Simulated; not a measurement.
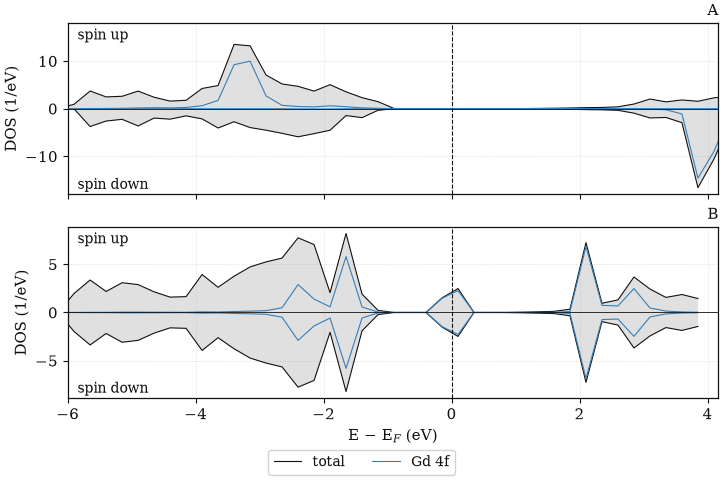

Spin-resolved densities of states of GdBi2BrO4, space group P4/mmm, 8 atoms in the cell, in two magnetic states on the same cell (spin down negative; each from its own Fermi level; a run without spin polarisation is drawn as two equal halves). Method: DFT with r2SCAN, PAW plane waves, Ueff = 2.4 eV on Gd f, spin-polarised, 6×6×3 k mesh.

Which panel is which state: ferromagnetic and non-magnetic?

Answer. A is ferromagnetic (net moment 7.0 μB, local moments 7.0 μB in all, gap 1.62 eV); B is non-magnetic (metal). Unequal spin channels mark a net moment; equal ones mean that moments cancel or are absent.

Which of these states is lowest in energy?

Answer. The ferromagnetic one; the non-magnetic state lies 677 meV an atom higher. Other orders weren't compared here.

Spin-orbit coupling is left out, which matters for Bi and Gd.

Cost: of two timed runs behind this (inputs of 8 atoms), the shorter took 57 s of wall time and the longer 81 s, on one thread (processor not recorded). The program was a development build.
